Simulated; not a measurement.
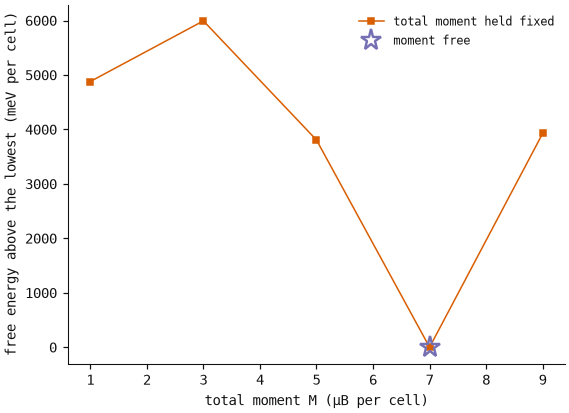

Fixed-spin-moment scan.
The run: GdBi$_{2}$BrO$_{4}$ (P4/mmm, 8 atoms in the cell), by the program, DFT, r2SCAN, PAW, plane waves, scalar-relativistic; cutoff 500 eV, 5×5×2 k-mesh, Fermi–Dirac smearing of 0.1 eV, collinear spins.

**Which total moment is preferred in this cell?**

Among the held moments the energy is lowest at M = 7 μB. The best free run ends at M = 7.0 μB, at or below every held value. Antiparallel orders weren't tried, and these are the states found from these starts; lower ones may exist.

Cost: 7 timed runs behind this (inputs of 8 atoms) needed 18 to 34 s of wall time each (median 25 s), on 2 threads (processor not recorded). The program was a development build.
